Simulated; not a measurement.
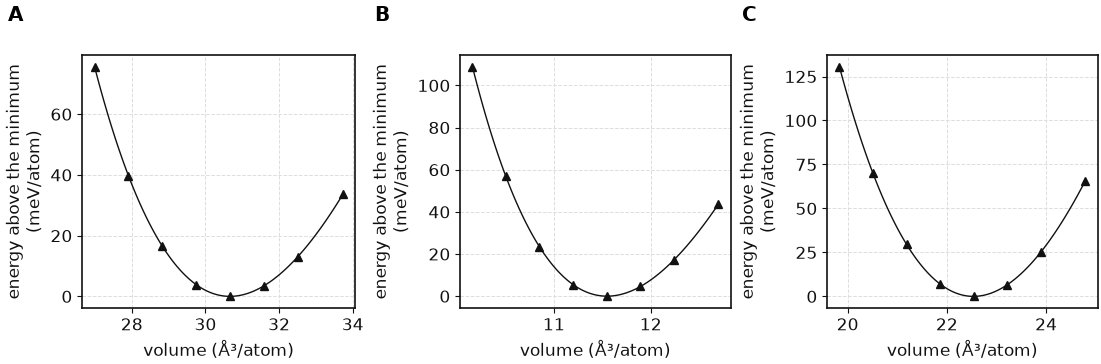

Each panel shows the energy above the minimum against volume for one of these solids: Hf, P6_3/mmc (No. 194); HgSe, F-43m (No. 216); ZrO₂, P4_2/nmc (No. 137).

Computed with an electronic-structure code: third-order Birch-Murnaghan fit to density functional energies at scaled volumes of the given relaxed cell, shape and atoms relaxed at each volume (as far as symmetry leaves them free); energies count from the fitted minimum; plane waves with PAW datasets, Γ-centred k mesh. Level: PBE, no spin polarisation.

Match the panels to the solids.

Answer. A is HgSe (energy above the minimum from 0.0 meV/atom to 75.6 meV/atom, V0 30.66 Å³/atom, B0 42.5 GPa); B is ZrO₂ (energy above the minimum from −0.1 meV/atom to 108.9 meV/atom, V0 11.55 Å³/atom, B0 154 GPa); C is Hf (energy above the minimum from 0.0 meV/atom to 130.6 meV/atom, V0 22.53 Å³/atom, B0 107 GPa).

For HgSe, limits of the calculation: the gap is small or closes, and spin-orbit coupling could change it.

Timing: 24 of the runs behind this (inputs of 2 to 6 atoms) took 6.7 to 43 s of wall time each (median 19 s), on one thread of Arm Neoverse V1 or Arm Neoverse V2. The hosts were shared, so the times are rough. The program was a development build.
